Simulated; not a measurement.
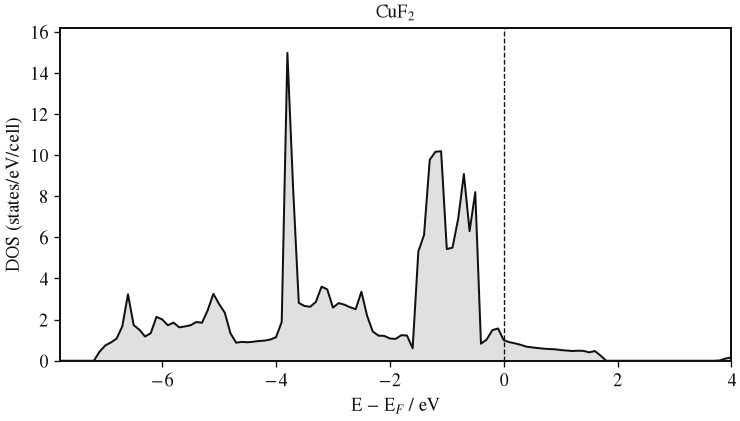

Density of states. Energies are counted from the Fermi level.

Calculation on CuF2, space group I4/mmm, 3 atoms in the primitive cell; a = 3.733 Å, c = 11.934 Å (tetragonal axes).

PBEsol, built-in PAW, no spin polarisation, no spin-orbit coupling, 8×8×8 k mesh in the self-consistent step, 420 eV cutoff, Fermi-Dirac smearing of 0.05 eV.

What is the density of states at the Fermi level?

It is a metal. The density of states at the Fermi level is about 1.2 per eV and cell (mean within 0.25 eV), or 0.39 per atom.

The density of states comes from the program's own step for it, whose mesh and broadening can differ from those of the self-consistent step. An odd number of electrons without spin polarisation forces a metal; a magnetic or distorted state may lie lower. The run has no spin polarisation, though such a crystal can be magnetic. Semilocal functionals often make such compounds metallic where correlation or magnetic order opens a gap, which also shifts bond lengths. The PAW data sets were made with another functional. The k mesh is thin for a metal, so its Fermi level is uncertain. The cell comes from a database of computed structures, and whether it is the stable form of this composition wasn't checked. The k mesh is thin for a density of states, so fine features aren't converged.

Time and hardware: a run of the calculation behind this (3 atoms in its input) took 7.2 s (wall time) on 2 threads of Arm Neoverse V1, with a peak memory of 0.41 GiB. The command was `dft run input.yaml --threads 2 --pin off --max-ram 5632MiB --backend cpu --events-out ev --progress --plain --runs-dir out`. The host was shared, so the time is rough. The program was a development build.
